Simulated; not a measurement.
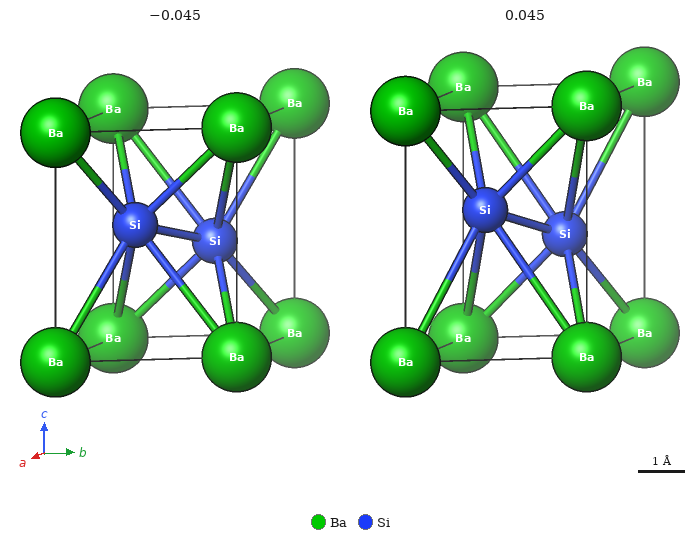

Crystalline BaSi2 (set up in P-3m1), under strain along c alone (the other axes held, atoms relaxed), with energies (extrapolated to zero smearing) counted from the relaxed crystal, which is the row at zero. The picture shows the first and the last member. Style: ball-and-stick. Shown: the cell of the calculation, slightly off an axis.

Computed with an electronic-structure code: DFT PBE, scalar-relativistic, plane waves, PAW. Set-up: plane-wave cutoff 420 eV; k-point mesh 12 × 12 × 8; occupations gaussian; smearing width 0.1 eV; no spin polarisation; atoms relaxed in a fixed cell; force threshold 0.008 eV/Å.

| strain | energy (meV/atom) | a (Å) | c (Å) |
| --- | --- | --- | --- |
| −0.045 | 12.61 | 4.070 | 5.096 |
| −0.03 | ? | ? | ? |
| −0.015 | 1.38 | 4.070 | 5.257 |
| 0.0 | 0.00 | 4.070 | 5.337 |
| 0.015 | 1.27 | 4.070 | 5.417 |
| 0.03 | 5.01 | 4.070 | 5.497 |
| 0.045 | 11.08 | 4.070 | 5.577 |

Question: One row is withheld. What does the calculation give there?

Answer: A parabola through three neighbouring rows (−0.045, −0.015, 0.0) gives, with Lagrange weights, (0.3333)(12.61) + (1.0000)(1.38) + (−0.3333)(0.00) = 5.58 meV/atom. The calculation gives 5.58 meV/atom (a = 4.070 Å, c = 5.176 Å). The estimate is right to the digits shown. From the first member to the last: Ba–Si 3.681 → 3.942 Å, Ba–Si 3.263 → 3.368 Å, Si–Si 2.418 → 2.468 Å.

The whole series:

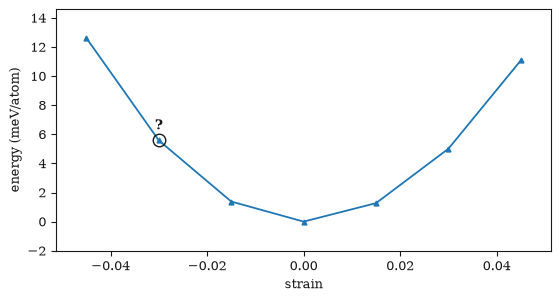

Wall-clock times with 3 atoms in the input, where recorded: PBE single point, 8.6 s; PBE relaxation (6 runs), 18 to 20 s each. They ran on one thread (processor not recorded). Launch command of the longest: `dft run input.yaml --threads 1 --pin off --max-ram 1331MiB --backend cpu --events-out ev --progress --plain --runs-dir out`. This isn't a like-for-like benchmark. The program was a development build.
